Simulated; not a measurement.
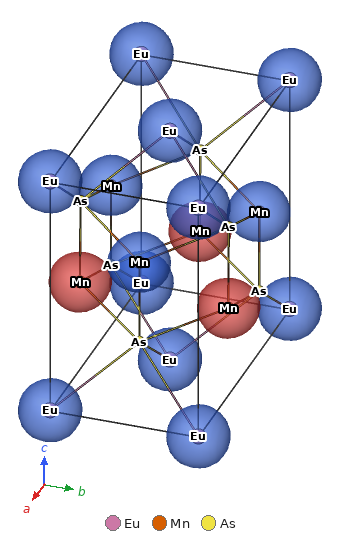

Figure. EuMn₂As₂. Isosurfaces of the magnetisation density (up minus down) at +0.3 (blue) and −0.3 e/Å³ (red), seen at an oblique angle. Sticks mark near contacts.

Space group Cm; started from the EuMn2As2 prototype; changed on purpose from its base cell (atom 3 (Mn) moved 0.05 A along y); no Hubbard U on the f states and no spin–orbit coupling; spin-polarised.

Level of theory: DFT PBE, scalar-relativistic, plane waves, PAW.

Core electrons are frozen (PAW), and the valence fields are smoothed inside the atomic spheres.

```
Eu Mn As
1.0
     0.00000    7.23619    0.00000
    -4.17782    0.00000    0.00000
     0.00000    0.00000    7.00066
Eu Mn As
2 4 4
Direct
  0.00000 0.00000 0.00362
  0.50000 0.50000 0.00362
  0.33333 0.00000 0.61395
  0.83333 0.50000 0.61395
  0.17358 0.50000 0.38291
  0.67358 0.00000 0.38291
  0.33333 0.00000 0.26680
  0.83333 0.50000 0.26680
  0.16667 0.50000 0.73271
  0.66667 0.00000 0.73271
```

Question: Which atoms carry the moments, and with what signs?

Answer: The largest spin moments sit on Eu: +6.7 μB (×2); Mn: +3.5 μB (×2) and −3.4 μB (×2) in one cell of 10 atoms: ferrimagnetic (opposed moments on unlike sites) in this solution. The cell of the calculation (5 atoms) carries 6.9 μB of net spin moment.

The PBE single point behind this (5 atoms in its input) took 22 s (wall time) on 4 threads of AMD EPYC 7R43 (Zen 3), with a peak memory of 0.96 GiB. The command was `dft run input.yaml --threads 4 --pin off --max-ram 7168MiB --backend cpu --events-out ev --progress --plain --runs-dir out`. The host was shared, and the program was a development build.
